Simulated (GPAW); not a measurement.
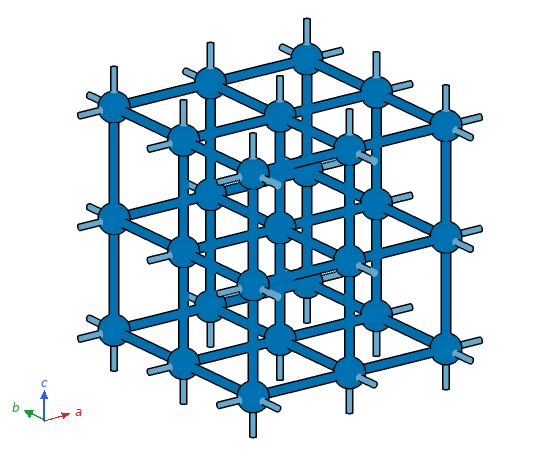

A cut-out of a periodic net derived from a crystal structure. Nodes are coloured by topological kind. Short stubs are edges that leave the cut-out.

**Classify the net: periodicity, connectivity, name.**

A uninodal 6-connected, three-periodic net. It is the pcu net, known from NaCl, ReO3 and the B-X framework of perovskite.

**Give point symbol and coordination sequence.**

4^12.6^3, sequence 6, 18, 38, 66, 102, 146.

Origin of the net. The compound is ZrS (space group Fm-3m, No. 225), taken as an entry of the Crystallography Open Database, as set up for an electronic-structure calculation. Bonds are taken as S–Zr below 3 Å. The graph is simplified in the usual way: terminal and isolated atoms are pruned, two-connected atoms become edges. Zr and S are 6-connected nodes.

Timing: a run of the PBE single point behind this (2 atoms in its input) took 9.3 s of wall time on one thread of Intel Xeon 6975P-C (Granite Rapids). The host was shared with other jobs.
